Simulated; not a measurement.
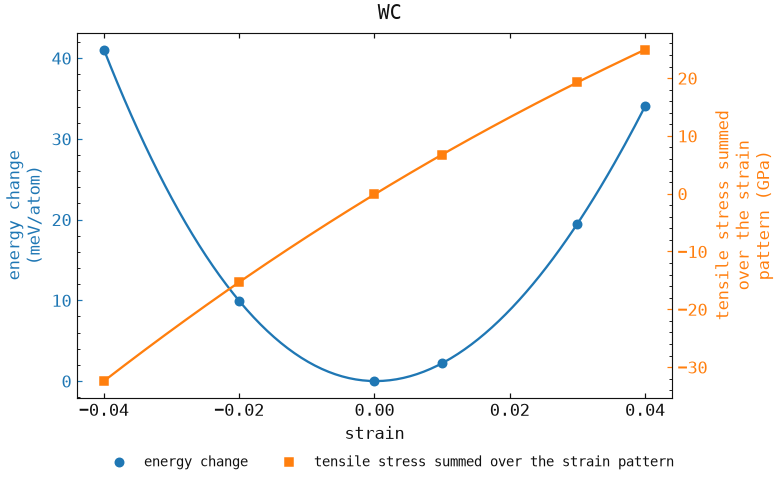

Energy change and tensile stress summed over the strain pattern against strain for WC, space group P-6m2 (No. 187).

The energy rises on both sides of the starting structure, which is therefore the lowest of these points. The energy change is 41.05 meV/atom at strain −0.04 and 34.02 meV/atom at 0.04; the lowest computed point is at strain 0.00 (0.00 meV/atom), and no other minimum shows. The tensile stress summed over the strain pattern rises from −32.4 GPa at strain −0.04 to 24.9 GPa at 0.04, and changes sign near 0.00.

How it was computed, with an electronic-structure code: homogeneous strain of a crystal along one Voigt pattern with engineering shear, fractional coordinates fixed, by plane-wave density functional theory with PAW datasets, free energies less that of the undisturbed cell; scalar-relativistic. Level: PBE, no spin polarisation.

- wave cutoff: 420 eV
- k mesh: 24×24×22
- occupations: Gaussian
- smearing width: 0.15 eV
- k shift: (0, 0, 0) (mesh steps)
- start: relaxed
- strain pattern: (0, 1, 0, 0, 0, 0) (xx yy zz yz xz xy with engineering shear)

Structure:
```xyz
2
Lattice="2.9218 0.0000 0.0000 -1.4609 2.5303 0.0000 0.0000 0.0000 2.8471" Properties=species:S:1:pos:R:3 pbc="T T T"
W     0.0000    0.0000    0.0000
C     1.4609    0.8434    1.4235
```

Run times: 6 of the runs behind this (PBE single point; inputs of 2 atoms) took 20 to 53 s of wall time each (median 52 s), on one thread of Arm Neoverse V1. Launch command: `dft run input.yaml --threads 1 --pin off --max-ram 2560MiB --backend cpu --events-out ev --progress --plain --runs-dir out`. The hosts were shared, and the program was a development build.
